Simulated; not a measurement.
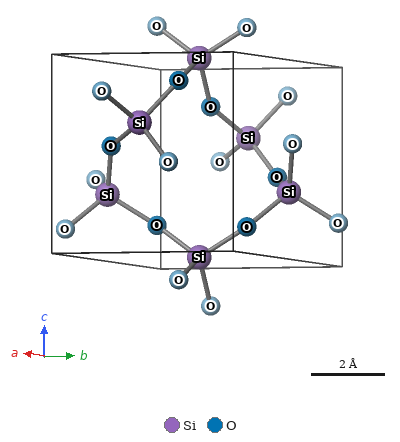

**Figure 1.** The structure (ball-and-stick view of the cell of the calculation, seen at an oblique angle; neighbours outside the cell are drawn fainter). An atom can appear more than once, as a periodic image.

Single-point calculation of SiO₂

The run: single-point calculation of SiO₂ (P1, 9 atoms in the cell). Method and program: DFT PBE, scalar-relativistic, plane waves, PAW, PAW set soft_1, no spin polarisation.

The structure derives from an entry of the Crystallography Open Database. Figures and captions count atoms from 1; the log counts them from 0 in places.

## The input
```yaml
crystal:
  lattice:
    - [5.0216032327, 0.0, 0.0]
    - [-2.5108016163, 4.3488359672, 0.0]
    - [0.0, 0.0, 5.5097042161]
  atoms:
    - { symbol: Si, position: [0.473809135, -0.0094112107, 0.3366150875] }
    - { symbol: Si, position: [-0.0089431708, 0.4776805912, 0.6521317163] }
    - { symbol: Si, position: [0.5310735608, 0.5306055208, 0.0112531962] }
    - { symbol: O, position: [0.4160696373, 0.2291159636, 0.1838889551] }
    - { symbol: O, position: [0.7071832878, 0.1510159625, 0.5602432927] }
    - { symbol: O, position: [0.8614890915, 0.6163199634, 0.8720234638] }
    - { symbol: O, position: [0.2668083222, 0.4351793523, 0.7888230247] }
    - { symbol: O, position: [0.1474779338, 0.7309753622, 0.4403601557] }
    - { symbol: O, position: [0.6080995754, 0.8393684193, 0.154661108] }
basis:
  ecutwfc: 520.0
kpoints:
  mp_grid: { grid: [6, 6, 4] }
hamiltonian:
  xc: pbe
  pseudopotentials: { kind: paw, paw: { folder: soft_1 } }
scf:
  occupations: { method: gaussian, width: 0.05 }
output:
  forces: true
  stress: true
  eigenvalues: true
  write_density: true
  write_potential: true
  elf: true
  volumetric_format: npy
```

Command:
```bash
dft run input.yaml --threads 2 --pin off --max-ram 4096MiB --backend cpu --events-out ev --progress --plain --runs-dir out
```

## Log
```
Engine: dft, aarch64-unknown-linux-gnu
Pseudopotentials: kind: paw
Pseudopotential: Si, paw, valence charge 4, recommended cutoff 420 eV (normal), [file]
Pseudopotential: O, paw, valence charge 6, recommended cutoff 420 eV (normal), [file]
Functional definition: PBE
  parameter kappa = 0.804
  parameter beta = 0.06672455060314922
  exchange = pbe_x(kappa = kappa, mu = beta*pi^2/3)
  correlation = pbe_c(beta = beta)
Crystal: 9 atoms, lattice volume = 120.322 Å³
Basis set: ecut = 520 eV, 3225 PW (Γ), exchange–correlation on 80×80×90 points (8 copies of the dense FFT grid, shifted against one another)
Bands: 33, of which v1, the nominal top of the filled ones, is band 24 counted from 1 (23 counted from 0)
Symmetry: 1 space group operations
Space group: P1 (ITA 1), of the structure as read, at distance tolerance 4.9e-5 Å
k-points: 76 of 144 (time reversal used)
Non-local potential: Si, projectors of the file, l = 0: 2, l = 1: 2, l = 2: 1
Non-local potential: O, projectors of the file, l = 0: 2, l = 1: 2, l = 2: 1
PAW form: soft (Blöchl's): semilocal exchange-correlation on the pseudo side does not see the compensation charge
PAW one-centre angular grid: Si, 110 points (default); XC on 64 Gauss nodes
PAW one-centre angular grid: O, 110 points (default); XC on 64 Gauss nodes
Initial density: superposition of atomic densities (chi_scale 0.1, normalization cell, long waves kept (reshape's long-wave potential 0.03 eV rms))
Initial wavefunctions: pseudopotential atomic-orbital guess
Functional: x = pbe(κ = 0.804, μ = 0.2195149727645171), c = pbe(β = 0.06672455060314922)
SCF iter   1: F=—  HF=-5326.771759 eV  |F-HF|=—  |Δ(HF+E_count)|=         —  Δρ=1.27e-1  dr2=1.78e1  ethr=3.10e-3  ⟨swp⟩=6.5  Hψ=12819  notcnv=0  defer=47
preconditioner: auto → Resta (q_TF=auto, 2.341 Å⁻¹)  ε∞=2.8  [insulator: Δε(μ)=6.585 eV  Ē_g=17.685 eV  σ=0.050 eV  W_gap=1.00  n_scr=22 (ndim 8)  ℏωp=23.5 eV  f_vac=0.015  D(μ)=0.00/eV (n_scr^D=0)  ε∞_Penn≈2.8]
SCF iter   2: F=—  HF=-5321.948904 eV  |F-HF|=—  |Δ(HF+E_count)|=    4.82e0  Δρ=4.32e-2  dr2=9.19e-1  ethr=3.10e-3  ⟨swp⟩=4.2  Hψ=6732  notcnv=0  defer=209
SCF iter   3: F=—  HF=-5321.894069 eV  |F-HF|=—  |Δ(HF+E_count)|=   5.48e-2  Δρ=2.15e-2  dr2=3.02e-1  ethr=1.91e-3  ⟨swp⟩=2.0  Hψ=2786  notcnv=0  defer=209
SCF iter   4: F=—  HF=-5321.915846 eV  |F-HF|=—  |Δ(HF+E_count)|=   2.18e-2  Δρ=3.18e-3  dr2=8.97e-3  ethr=6.30e-4  ⟨swp⟩=3.1  Hψ=4599  notcnv=0  defer=209
SCF iter   5: F=—  HF=-5321.917136 eV  |F-HF|=—  |Δ(HF+E_count)|=   1.29e-3  Δρ=1.25e-3  dr2=1.54e-3  ethr=1.87e-5  ⟨swp⟩=2.3  Hψ=4517  notcnv=0  defer=209
SCF iter   6: F=—  HF=-5321.918605 eV  |F-HF|=—  |Δ(HF+E_count)|=   1.47e-3  Δρ=3.53e-4  dr2=1.46e-4  ethr=3.21e-6  ⟨swp⟩=2.1  Hψ=4200  notcnv=0  defer=208
SCF iter   7: F=—  HF=-5321.918798 eV  |F-HF|=—  |Δ(HF+E_count)|=   1.93e-4  Δρ=1.10e-4  dr2=1.32e-5  ethr=3.04e-7  ⟨swp⟩=2.0  Hψ=3638  notcnv=0  defer=208
SCF iter   8: F=—  HF=-5321.918851 eV  |F-HF|=—  |Δ(HF+E_count)|=   5.24e-5  Δρ=5.75e-5  dr2=3.03e-6  ethr=2.76e-8  ⟨swp⟩=2.0  Hψ=3831  notcnv=0  defer=208
SCF iter   9: F=-5321.918851 eV  HF=-5321.918851 eV  |F-HF|=5.09e-8  |Δ(HF+E_count)|=   3.99e-7  Δρ=8.06e-6  dr2=6.27e-8  ethr=2.08e-10  ⟨swp⟩=19.4  Hψ=24595  notcnv=0
SCF 1 converged in 9 iterations: F = -5321.918851 eV  dr2 = 6.27e-8
  greatest PAW one-centre occupation: 0.863 electrons in one spin orbital (limit 2), on the O atom at site 8 (counted from 0), in its partial waves of l = 0
SCF converged after 9 iterations
Free energy (F): -5321.918851 eV
Harris-Foulkes:  -5321.918851 eV  (|F-HF|=5.09e-8)
Internal energy: -5321.918851 eV  (E = F + TS)
E sigma→0 (E₀):  -5321.918851 eV
Fermi energy:    4.880413 eV
--- Per-component energies (eV) ---
  E_band       = -228.206454
  E_kinetic    = 1160.734249
  E_local      = -3015.940886  (includes V_loc(G=0)·N_el)
  E_nonlocal   = 379.176542
  E_hartree    = 1107.804888
  E_xc         = -601.324834
  E_vxc        = -694.708694  (∫ρ·V_xc dr)
  E_paw        = -2517.558276  (= ΣΔE_a)
  E_vpaw       = -273.074532  (= ΣTr[D̂ρ^β])
  E_aug_tail   = 0.001321  (compensation charges beyond the density's cutoff)
  E_ewald      = -1834.811854
  E_smearing   = -0.000000  (= −TS)
  E_closure    = 0.000000  (closes the sum)
  Σ components = -5321.918851   (vs F -5321.918851, Δ=0.00e0)
--- Forces (eV/Å), atoms counted from 1 ---
  atom   1  Si    -0.39103721     0.29704694    -0.07199731
  atom   2  Si     0.47805090     0.42847926     3.07260969
  atom   3  Si     0.62777887    -0.70519391    -2.69098081
  atom   4  O     -0.55102262     0.99354899    -0.15889923
  atom   5  O      0.58507909     0.53346361     0.17912237
  atom   6  O     -0.39967239    -0.78685538    -0.40552466
  atom   7  O     -0.28646454     0.28510439     0.35850199
  atom   8  O     -0.60801738    -0.64398597    -0.00376114
  atom   9  O      0.54528419    -0.40163544    -0.27906666
  max |Σ_I F_I| component: 2.75e-5 eV/Å
--- Stress (GPa, compression-positive) ---
       -3.593940      -1.478255      -2.342040
       -1.478258       1.849261      -0.452983
       -2.342029      -0.452996      -1.742283
  P = ⅓ Tr σ = -1.1623 GPa (-11.623 kbar)
--- Band table (eV; the first three rows and the last of 76) ---
  k-point 0: bands = ["-17.3597", "-16.0941", "-15.5810", "-15.4425", "-15.2978", "-14.4319", "-6.5170", "-5.9705", "-3.6548", "-3.3562", "-3.2437", "-2.6272", "-1.0878", "-0.7948", "-0.6032", "-0.4640", "0.4233", "0.5008", "0.6392", "0.8950", "1.1914", "1.4193", "1.5560", "2.1338", "7.4881", "10.6450", "11.0039", "11.3465", "11.4389", "12.4760", "12.9582", "13.7284", "14.3767"]
  k-point 1: bands = ["-17.2806", "-16.3255", "-15.5794", "-15.4468", "-15.1219", "-14.4308", "-7.0634", "-5.2070", "-3.7592", "-3.4533", "-3.3748", "-2.4725", "-1.0507", "-0.7089", "-0.5486", "-0.3380", "0.2771", "0.3613", "0.5370", "0.6720", "1.0102", "1.5394", "1.7175", "2.2183", "8.0581", "10.5536", "10.7221", "11.0974", "11.7754", "12.5046", "12.7382", "13.6123", "13.9348"]
  k-point 2: bands = ["-17.1690", "-16.5469", "-15.5785", "-15.4475", "-14.9914", "-14.4296", "-7.3461", "-4.5480", "-3.8469", "-3.7738", "-3.4424", "-2.3216", "-0.9016", "-0.7183", "-0.5005", "-0.1721", "0.0652", "0.2060", "0.2853", "0.7019", "0.8744", "1.6277", "1.8293", "2.2621", "9.2485", "9.4525", "10.8147", "11.0851", "11.7839", "12.2747", "13.0388", "13.4363", "13.5023"]
  k-point 75: bands = ["-17.0435", "-16.2363", "-15.8508", "-15.5906", "-14.8745", "-14.7833", "-6.3532", "-5.1610", "-4.4133", "-3.4948", "-2.8778", "-2.6584", "-1.1962", "-1.0738", "-0.4210", "-0.2494", "-0.1114", "0.7583", "0.8427", "0.8642", "1.1018", "1.3543", "1.5638", "1.7610", "9.9335", "10.6277", "11.0885", "11.6086", "11.9114", "12.3987", "12.7391", "12.8422", "13.1034"]
```

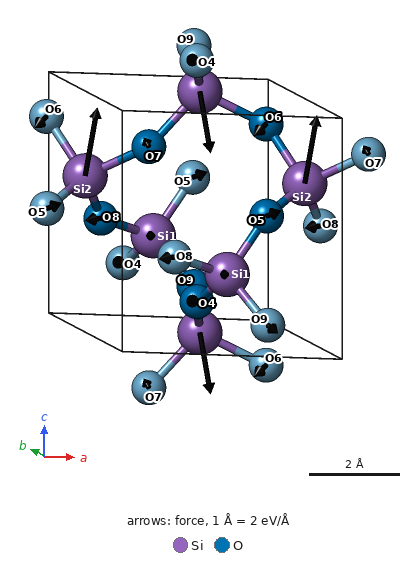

**Figure 2.** Forces on the atoms as black arrows (ball-and-stick view of the cell of the calculation, seen slightly off an axis; neighbours outside the cell are drawn fainter; atoms are numbered from 1 in the order of the input). The largest act on Si2 (3.14 eV/Å); Si3 (2.85 eV/Å); O4 (1.15 eV/Å); O6 (0.97 eV/Å). The geometry is not a stationary point of this energy.

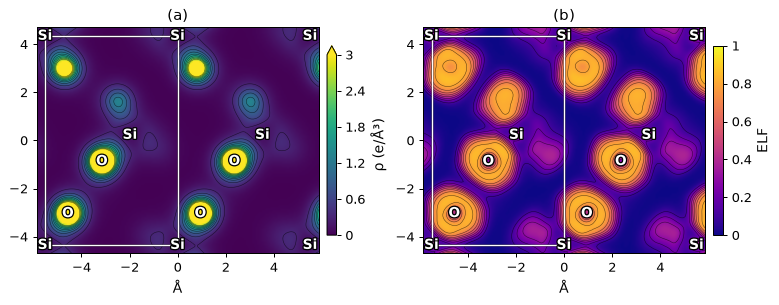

**Figure 3.** (a) valence charge density (pseudo); (b) ELF on the (110) plane of the conventional cell. Atoms in the plane: Si and O. Si–O (1.61 Å): the density is about 1.3 e/Å³ at the midpoint; the ELF peaks at about 0.85 between the atoms (a polar covalent bond). Away from the nuclei the density in this plane falls to 0.007 e/Å³ at its lowest. Core electrons are frozen (PAW), so the fields are smoothed inside the atomic spheres.

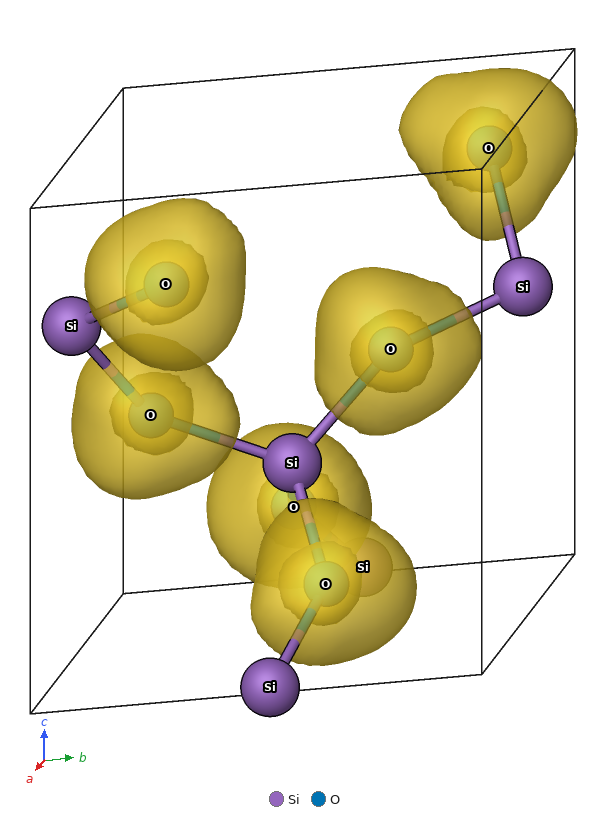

**Figure 4.** Isosurface of the ELF at 0.75 (yellow), seen slightly off an axis. Core shells and regions of very low density are left out. Sticks mark near contacts. The outline is the cell set on symmetry axes. Along the contacts the grid gives the following. Si–O (1.60 Å): the ELF peaks at about 0.85 between the atoms, which marks a polar covalent bond.

## Key numbers

```json
{"quantity": "outcome", "value": "converged"}
{"quantity": "space group (tolerance 0.01 Å)", "value": "P1 (1)"}
{"quantity": "electrons treated", "value": "48"}
{"quantity": "free energy", "value": "−5321.9189 eV"}
{"quantity": "Fermi energy", "value": "4.880 eV"}
{"quantity": "gap on the k-point mesh", "value": "5.22 eV"}
{"quantity": "pressure", "value": "−1.16 GPa"}
{"quantity": "largest force (length of the vector)", "value": "3.139 eV/Å"}
{"quantity": "hardware", "value": "2 threads of Arm Neoverse N1, 98 GiB of memory available, shared host"}
{"quantity": "wall time", "value": "49 s (CPU time 96 s)"}
{"quantity": "peak memory", "value": "0.56 GiB"}
```
